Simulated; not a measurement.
LaB2Rh2C

Input

```
crystal:
  lattice:
    - [-1.9905258776, 1.9905258776, 5.2814700274]
    - [1.9905258776, -1.9905258776, 5.2814700274]
    - [1.9905258776, 1.9905258776, -5.2814700274]
  atoms:
    - { symbol: La, position: [0.0, 0.0, 0.0] }
    - { symbol: Rh, position: [0.75, 0.25, 0.5] }
    - { symbol: Rh, position: [0.25, 0.75, 0.5] }
    - { symbol: C, position: [0.5, 0.5, 0.0] }
    - { symbol: B, position: [0.644971, 0.644971, 0.0] }
    - { symbol: B, position: [0.355029, 0.355029, 0.0] }
hamiltonian:
  xc: pbe
  pseudopotentials: { kind: paw }
kpoints:
  mp_grid: { grid: [10, 10, 10] }
scf:
  occupations: { method: fermi_dirac, width: 0.05 }
output:
  forces: true
  stress: true
  eigenvalues: true
  write_density: true
  write_potential: true
  elf: true
  volumetric_format: npy
```

Run with:

```sh
dft run input.yaml --threads 2 --pin off --max-ram 5120MiB --backend cpu --events-out ev --progress --plain --runs-dir out
```

Below, planes, directions and counts refer to the conventional cell (a = 3.98 Å, b = 3.98 Å, c = 10.56 Å, α = 90.00°, β = 90.00°, γ = 90.00°).

Space group I4/mmm; a structure from a database of computed crystals, not necessarily the ambient phase; computed pressure about −11 GPa in this cell.

Computed with an electronic-structure code, Kohn-Sham DFT of a periodic cell, PBE, built-in PAW.

Core electrons are frozen (PAW), and the valence fields are smoothed inside the atomic spheres.

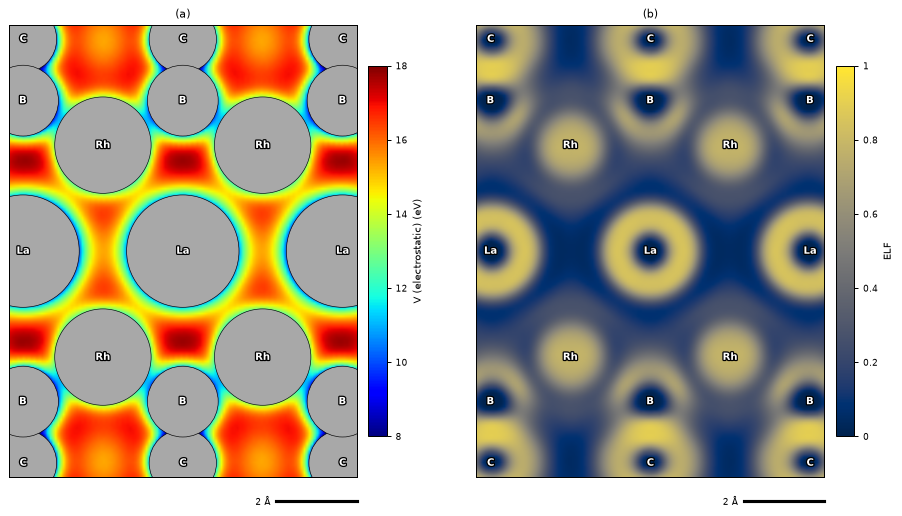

Figure 1. (a) electrostatic potential energy of an electron; (b) electron localisation function on the (100) plane of the conventional cell. Grey discs cover the atomic cores in the potential map.

Read the bonding off the picture.

The plane passes through La, Rh, C and B nuclei.
B–C (1.53 Å): the ELF peaks at about 0.90 between the atoms.
B–Rh (2.28 Å): the ELF peaks at about 0.70 in the valence shell of B, 0.7 Å from its nucleus, and is about 0.35 at the midpoint.
The features right at La and Rh lie inside the PAW spheres, where the map follows smoothed inner orbitals and isn't to be read closely.
Outside the cores the potential energy rises away from the atoms and is highest about 1.5 Å from the nearest atoms; its zero is arbitrary.

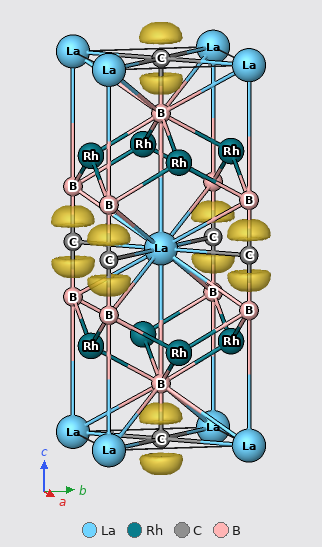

Figure 2. Isosurface of the electron localisation function at 0.8 (yellow), seen slightly off an axis. Only the valence region is drawn (cores and ρ < 0.01 e/Å³ removed). Sticks mark near contacts.

Describe the localisation domains.

The surface consists of four regions between bonded B–C atoms, counted in one cell of 12 atoms. Any copies at cell faces, edges or corners count once.

Does the calculation make it a metal, or give it a gap?

It has no gap at the Fermi level in this calculation.

Cost: the PBE single point behind this (6 atoms in its input) took 6 s (wall time) on 2 threads of Intel Xeon Platinum 8581C (Emerald Rapids), with a peak memory of 0.66 GiB. The host was shared with other jobs. The program was a development build.
